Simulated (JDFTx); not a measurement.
## Energy of TaS₂ along an even scaling of the cell

System: TaS₂ (3 atoms in the cell).
Method: Kohn-Sham DFT of a periodic cell, PBEsol, PseudoDojo-SR-PBEsol-0.4.1-standard, no spin polarisation (JDFTx 1.7.0 (patched build)).

The 7 runs differ only in the geometry, by an even scaling of the cell at fixed fractional positions. The structure derives from an entry of the Crystallography Open Database.

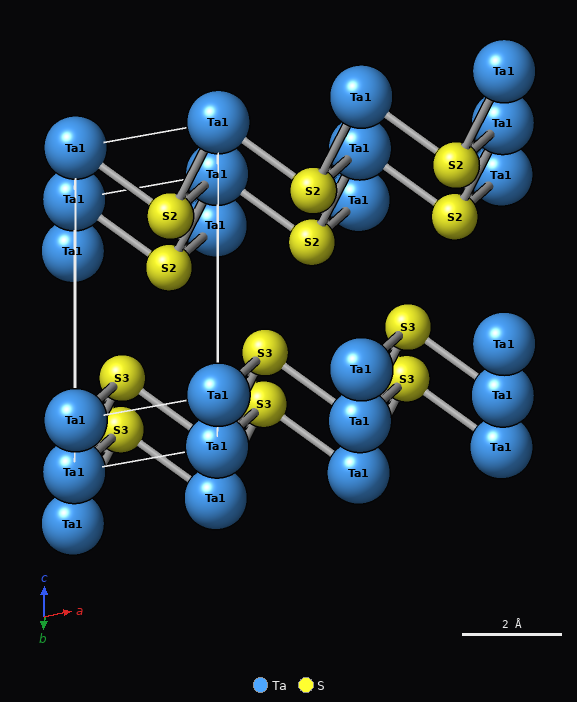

Figure 1. The structure of run 4 (ball-and-stick view of the cell of the calculation, repeated 3 × 2 × 1, seen at an oblique angle; atoms are numbered from 1 in the order of the input). An atom can appear more than once, as a periodic image.

### Input of run 4
```
lattice \
    6.3305825175    -3.1652912587     0.0000000000 \
    0.0000000000     5.4824452809     0.0000000000 \
    0.0000000000     0.0000000000    11.0737950903
coords-type Lattice
ion Ta     0.0000000000     0.0000000000     0.0000000000 1
ion S      0.6666666667     0.3333333333     0.7500000000 1
ion S      0.3333333333     0.6666666667     0.2500000000 1

ion-species pseudo/Ta.upf
ion-species pseudo/S.upf
elec-cutoff 29 232
elec-ex-corr gga-PBEsol
kpoint-folding 9 9 5
elec-smearing Fermi 0.0018374661
elec-n-bands 19
electronic-SCF nIterations 100 energyDiffThreshold 1e-09
electronic-minimize nIterations 30 energyDiffThreshold 1e-7
forces-output-coords Cartesian

dump-name run.$VAR
dump End Ecomponents EigStats BandEigs Kpoints Forces Stress
```

Command:
```bash
jdftx -c 1 -i TaS2.in -o TaS2.out
```

Run 2 differs from it as follows:
```diff
-    6.3305825175    -3.1652912587     0.0000000000 \
-    0.0000000000     5.4824452809     0.0000000000 \
-    0.0000000000     0.0000000000    11.0737950903
+    6.2450236169    -3.1225118084     0.0000000000 \
+    0.0000000000     5.4083490996     0.0000000000 \
+    0.0000000000     0.0000000000    10.9241308641
```

### Results, with one run withheld

```tsv
run	volume per atom (Å³)	free energy per atom, from the lowest run given (meV)	pressure (GPa)
1	17.845	73.11	14.77
2	18.225	?	?
3	18.605	21.02	7.45
4	18.984	7.15	4.30
5	19.364	0.37	1.46
6	19.744	0.00	−1.12
7	20.123	5.43	−3.44
```

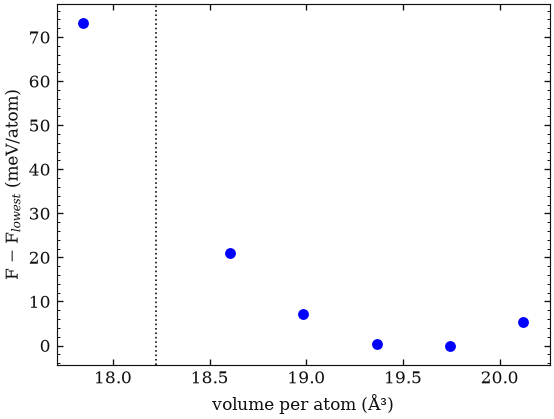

Figure 2. Free energy per atom of the runs given; the dotted line marks run 2.

Estimate the energy of run 2 from the others.

A cubic polynomial in V^(−2/3) (the Birch–Murnaghan form), fitted to the 6 runs given, misses them by at most 0.01 meV per atom. With x = V^(−2/3) − 0.14002 Å⁻², it reads F = 4.6704 + 4493.2 x + 9.5952e+05 x² + 2.6116e+05 x³ (meV per atom). At run 2 it gives 42.73 meV per atom, and the run itself gives 42.73. The slope of the fit gives a pressure −dF/dV of 10.92 GPa there, and the run prints 10.92 GPa. The fit has its minimum at 19.575 Å³ per atom, where V d²F/dV² gives 132 GPa. Cell shape and fractional positions are held, so this is the stiffness under even scaling; the relaxed bulk modulus wasn't computed and can be far lower in a crystal of layers, chains or molecules like this one.

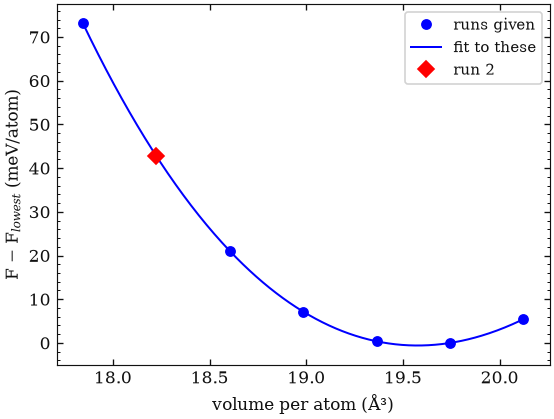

Figure 3. The fit and the withheld run.

### Some lines of the output (run 2)
```
[...]
unit cell volume = 368.965
     Etot =      -79.7512466351689255
        F =      -79.7517779094687000
	HOMO-LUMO gap: +0.000412
	Optical gap  : +0.026159 at state 0 ( [ +0.000000 +0.000000 +0.000000 ] spin 0 )
```

Notes: Spin–orbit coupling is left out, which matters for Ta. The cell holds an odd number of electrons but the run has no spin polarisation.

Time and hardware: 7 timed runs behind this (PBEsol equation of state; inputs of 3 atoms) took 1.9 to 2.3 min of wall time each (median 2.1 min), on one thread of AMD EPYC 7R43 (Zen 3). The hosts were shared with other jobs, which can slow a run.
